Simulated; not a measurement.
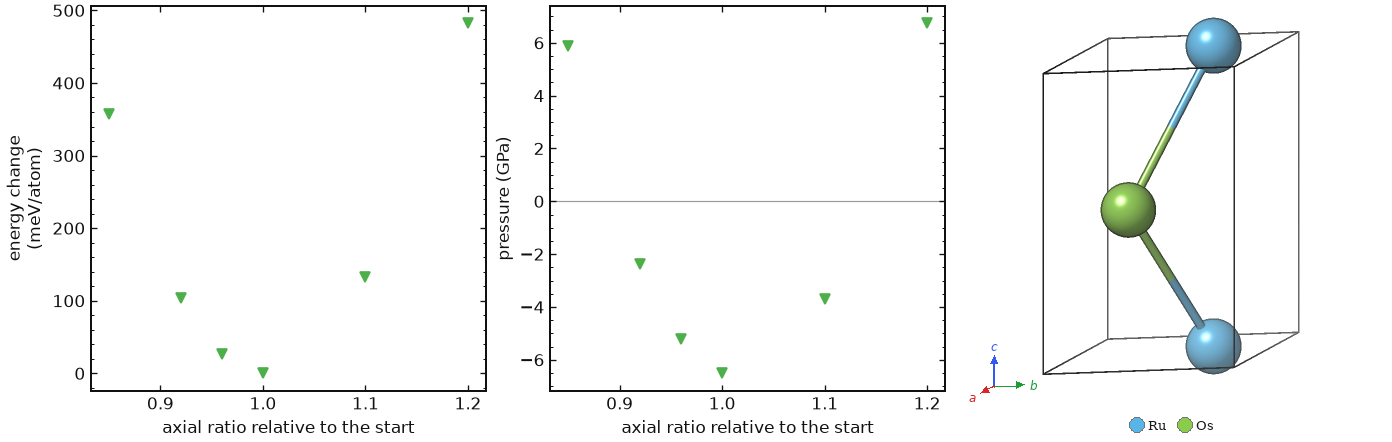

The figure shows the energy change and pressure against relative axial ratio for OsRu, space group P-6m2 (No. 187). The cell is drawn beside the plot.

Starting cell:
```
CELL_PARAMETERS angstrom
2.72701 0.00000 0.00000
-1.36351 2.36166 0.00000
0.00000 0.00000 4.30032
ATOMIC_POSITIONS crystal
Ru 0.33333 0.66667 0.00000
Os 0.66667 0.33333 0.50000
```

Computed with an electronic-structure code: deformation of a crystal at fixed volume, lengths along the axis scaled against those across it, fractional coordinates fixed, by plane-wave density functional theory with PAW datasets, free energies less that of the undisturbed cell, pressure positive in compression; scalar-relativistic. Level: PBEsol, no spin polarisation.

wave cutoff 420 eV; k mesh 24×24×12; occupations Gaussian; smearing width 0.15 eV; k shift (0, 0, 0) (mesh steps); start as given; path axial; axis direction (0, 0, 1) (Cartesian unit vector).

### Where does the curve of the energy change have its lowest point?

The lowest computed point is at relative axial ratio 1.00 (0 meV/atom).

### Read off the course of the pressure.

It goes from 5.9 GPa at relative axial ratio 0.85 to 6.7 GPa at 1.20, not monotonically, with a low of −6.5 GPa at 1.00, and changes sign near 0.90 and 1.14.

Note: reference crystal is not relaxed; the atomic fractions, and in a volume scan the shape, are frozen while scaling, which makes layered, chain and framework solids too stiff.

Run times: 6 of the runs behind this (PBEsol single point; inputs of 2 atoms) took 17 to 19 s of wall time each (median 18 s), on one thread (processor not recorded). The program was a development build.
